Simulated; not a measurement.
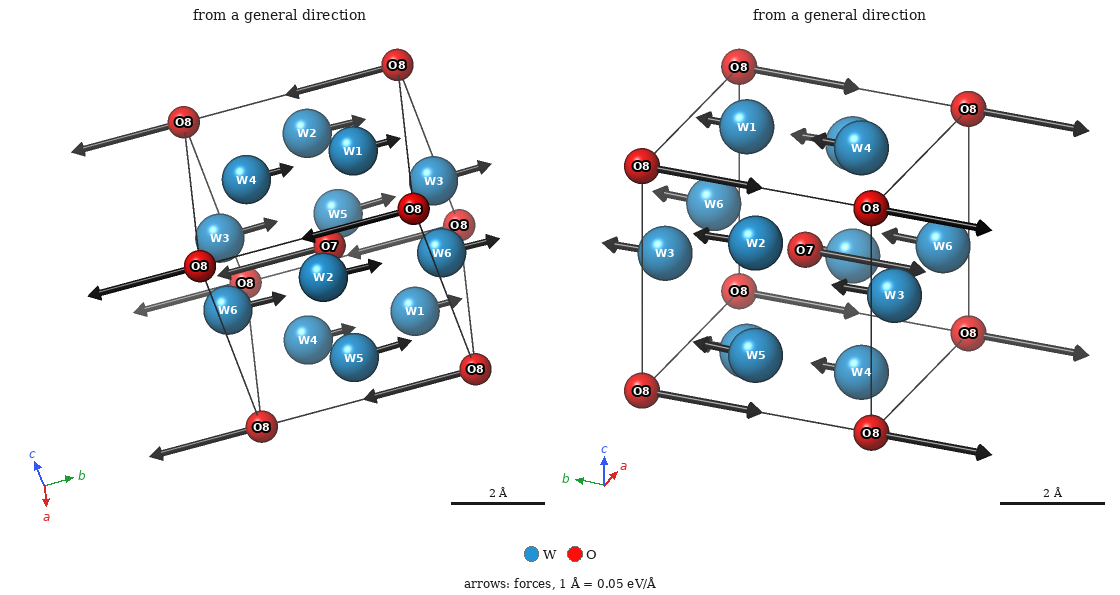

The structure above is drawn in spheres-only style and viewed from two general directions. Atoms at the boundary of the simulation cell (the box) are drawn once for each face, edge or corner they touch. The arrows are the computed forces on the atoms.

System: W3O. Calculation details: DFT PBEsol, scalar-relativistic, plane waves, PAW; 420 eV cutoff, the zone sampled with 8×8×8 points, Gaussian smearing of 0.15 eV, no spin polarisation.

Is this an equilibrium geometry?

Answer. No. The atoms still feel forces of up to about 0.11 eV/Å, above a usual threshold of 0.01 to 0.03 eV/Å.

Where does the largest force act?

Answer. O7 and O8, about 0.11 eV/Å.

How large is the mean force on each element?

Answer. Mean magnitudes: about W 0.037 eV/Å, O 0.11 eV/Å.

Starting structure: a structure listed in the Materials Project. The cell was then strained or its atoms displaced on purpose. It went into a calculation with the program.

Cost: the PBEsol single point behind this (8 atoms in its input) needed 39 s on 2 threads of Intel Xeon at 2.5 GHz (Skylake/Cascade Lake), with a peak memory of 0.62 GiB. The host was shared, and the program was a development build.
